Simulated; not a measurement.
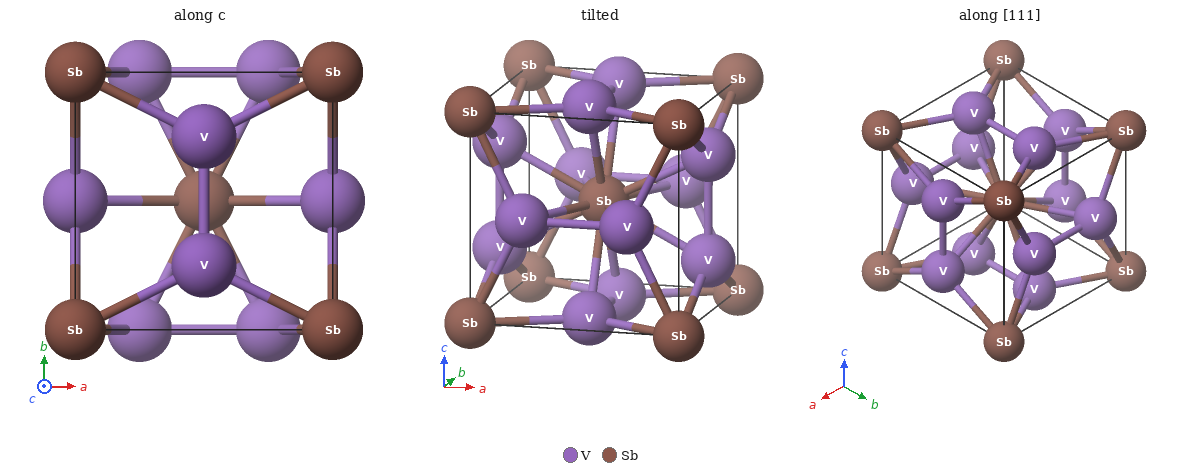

Crystal structure, ball-and-stick style, seen along the c axis, slightly off an axis and along [111]. Atoms at the boundary of the conventional unit cell (the box) are drawn once for each face, edge or corner they touch.

Formula?

V$_{3}$Sb. The cell holds 6 V, 2 Sb, counting shared atoms by their share.

Which textbook structure type do you recognise?

Cr₃Si (A15) type.

Describe the connectivity.

The bonds build a three-dimensional framework.

Provenance: a structure as deposited in the Crystallography Open Database. Earlier steps of the study may have refined or changed the cell and positions. A calculation with the program used it as input.

Time and hardware: the run behind this (8 atoms in its input) needed 65 s of wall time on 2 threads (processor not recorded). The program was a development build.
